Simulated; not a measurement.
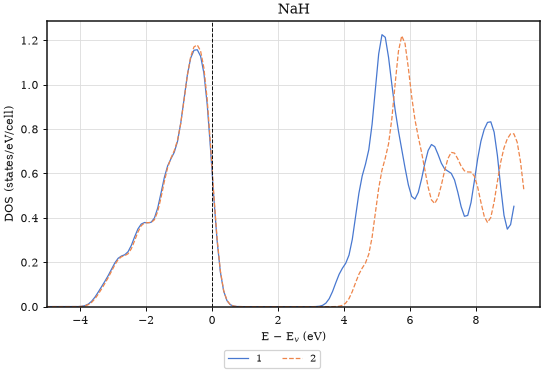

Total densities of states of rocksalt NaH, space group Fm-3m (No. 225), 2 atoms in the primitive cell (cubic a = 4.880 Å), by two methods on the same cell. The DOS curves are built from the levels of the k mesh with Gaussians 0.55 eV wide, which also blur the band edges; ripples of that width can come from the mesh. Each is counted from its own valence-band top.

Which curve is which? The methods: PBE, r2SCAN.

Answer. 1 is PBE; 2 is r2SCAN. PBE gives a gap of 3.71 eV and r2SCAN gives a gap of 4.31 eV.

Settings. PBE: built-in PAW, no spin polarisation, no spin-orbit coupling, 9×9×9 k mesh, 420 eV cutoff, Fermi-Dirac smearing of 0.05 eV. r2SCAN: built-in PAW, no spin polarisation, no spin-orbit coupling, 9×9×9 k mesh, 500 eV cutoff, Fermi-Dirac smearing of 0.05 eV.

Gaps are the smallest over all k points computed. The k mesh misses the band edges, so the gap on the mesh is wider than the one along the path. LDA, GGA and most meta-GGA functionals understate gaps. r2SCAN: the PAW data sets were made with another functional.

Wall-clock times with 2 atoms in the input: PBE band structure, 1.5 s; r2SCAN band structure, 3.9 s. They ran on one thread of Intel Xeon at 2.3 GHz. Each time covers all that its run computed. The hosts were shared, so the times are rough. The program was a development build.
